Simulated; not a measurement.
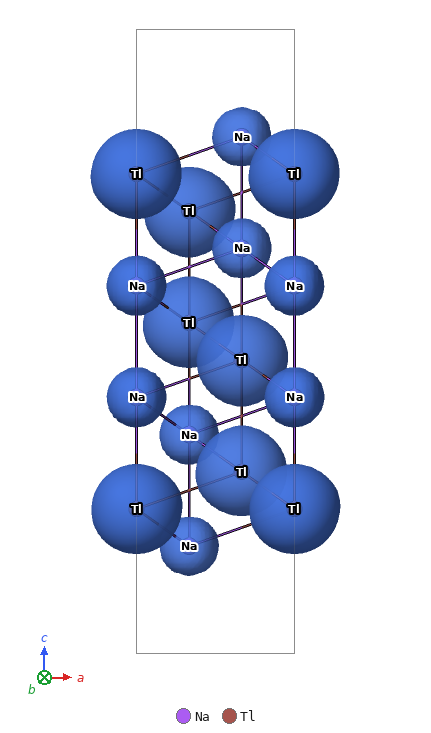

*NaTl (slab). Isosurface of the valence pseudo-density at 0.2 e/Å³ (blue), seen along the b axis. Sticks mark near contacts.*

All numbers below come from an electronic-structure code, DFT PBE, scalar-relativistic, plane waves, PAW.

The density is the valence pseudo-density of a PAW calculation; it isn't the true density close to the nuclei.

Input file:

```
crystal:
  lattice:
    - [5.4294180016, 0.0, 0.0]
    - [-2.7147090008, 4.7020139171, 0.0]
    - [0.0, 0.0, 27.1910283954]
  atoms:
    - { symbol: Na, position: [0.3333333333, 0.6666666667, 0.2758262722] }
    - { symbol: Tl, position: [0.0, 0.0, 0.3165851318] }
    - { symbol: Tl, position: [0.6666666667, 0.3333333333, 0.3573439914] }
    - { symbol: Na, position: [0.3333333333, 0.6666666667, 0.398102851] }
    - { symbol: Na, position: [0.0, 0.0, 0.4388617106] }
    - { symbol: Tl, position: [0.6666666667, 0.3333333333, 0.4796205702] }
    - { symbol: Tl, position: [0.3333333333, 0.6666666667, 0.5203794298] }
    - { symbol: Na, position: [0.0, 0.0, 0.5611382894] }
    - { symbol: Na, position: [0.6666666667, 0.3333333333, 0.601897149] }
    - { symbol: Tl, position: [0.3333333333, 0.6666666667, 0.6426560086] }
    - { symbol: Tl, position: [0.0, 0.0, 0.6834148682] }
    - { symbol: Na, position: [0.6666666667, 0.3333333333, 0.7241737278] }
basis:
  ecutwfc: 420
kpoints:
  mp_grid: { grid: [9, 9, 1] }
hamiltonian:
  xc: pbe
scf:
  occupations: { method: gaussian, width: 0.1 }
output:
  forces: true
  eigenvalues: true
  write_density: true
  write_potential: true
  elf: true
  volumetric_format: npy
efield:
  axis: 3
  dipole_correction: true
  ramp_width: 0.04
```

Command:

```sh
dft run input.yaml --threads 4 --pin off --max-ram 10240MiB --backend cpu --events-out ev --progress --plain --runs-dir out
```

> How is the density connected at this value?

At this value the density breaks into separate islands; it holds about 85 % of the electrons treated as valence (semicore included). It bridges none of the near contacts. It is pinched off along the shortest Na–Tl (3.32 Å), Na–Na (3.32 Å) and Tl–Tl (3.32 Å) contacts. On the grid the lowest density along these lines, outside the cores, is 0.05 e/Å³ (Na–Tl, 3.32 Å), 0.02 e/Å³ (Na–Na, 3.32 Å) and 0.15 e/Å³ (Tl–Tl, 3.32 Å).

Cost: the PBE single point behind this (12 atoms in its input) needed 6.9 s on 4 threads of AMD EPYC 9R45 (Zen 5), with a peak memory of 1.7 GiB. The host was shared, and the program was a development build.
